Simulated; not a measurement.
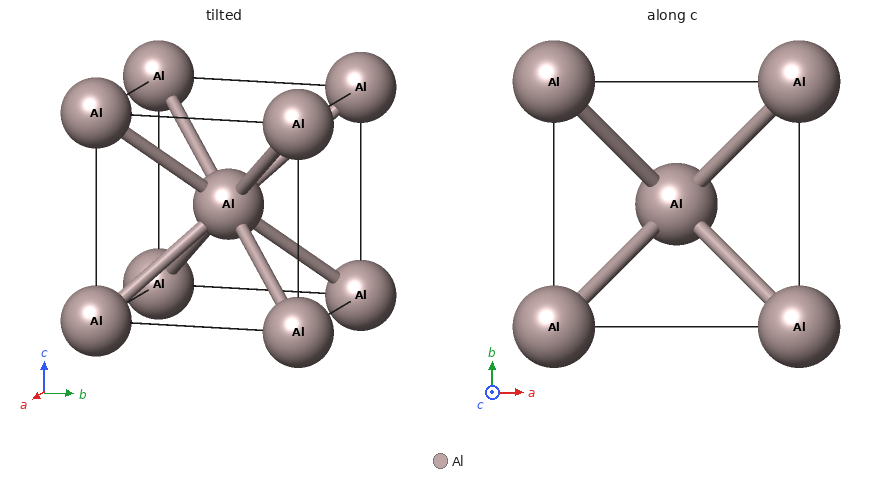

The figure gives a ball-and-stick picture of the atoms, viewed slightly off an axis and along the c axis. The lines enclose the conventional unit cell; boundary atoms appear with their images.

Al, space group Im-3m (No. 229), a = 3.18 Å, b = 3.18 Å, c = 3.18 Å, α = 90.00°, β = 90.00°, γ = 90.00°.

Level of theory: DFT r2SCAN, scalar-relativistic, plane waves, PAW. Settings were a cutoff energy of 500 eV, k-points about 0.16 Å⁻¹ apart, Gaussian smearing of 0.1 eV, no spin polarisation.

### Does it come out as a metal, or with a gap?

No gap: in this calculation bands cross the Fermi level.

### Under what pressure is the structure?

The computed pressure is 0.9 GPa (compressed: it would expand).

The structure comes from a structure listed in the Materials Project. The cell was then strained or its atoms displaced on purpose. The program was used for an electronic-structure calculation on it.

Time and hardware: the r2SCAN single point behind this took 3.5 s of wall time on one thread (processor not recorded). Command: `dft run input.yaml --threads 1 --pin off --max-ram 1331MiB --backend cpu --events-out ev --progress --plain --runs-dir out`. The program was a development build.
